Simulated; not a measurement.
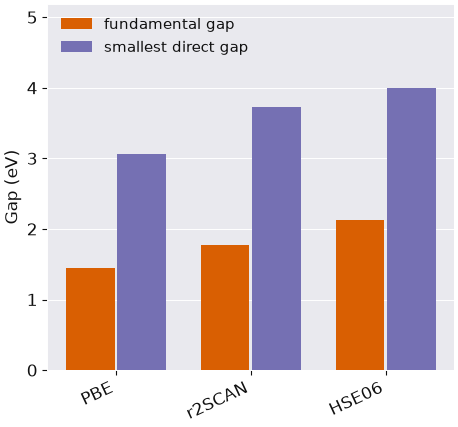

Gaps of AlP, space group Imm2 (No. 44), 2 atoms in the cell, shear (xy) strain −2.7%, at several levels of theory on one cell (plane waves and PAW; edges over the mesh and the special points).

How does the gap depend on the level, and does its kind change?

Answer. In rising order: PBE 1.45 eV, r2SCAN 1.77 eV and HSE06 2.13 eV. It is indirect at every level.

Cost: 3 timed runs behind this (inputs of 2 atoms) took 1 to 18 s of wall time each, on 4 threads of Intel Xeon Platinum 8488C (Sapphire Rapids). The hosts were shared, and the program was a development build.
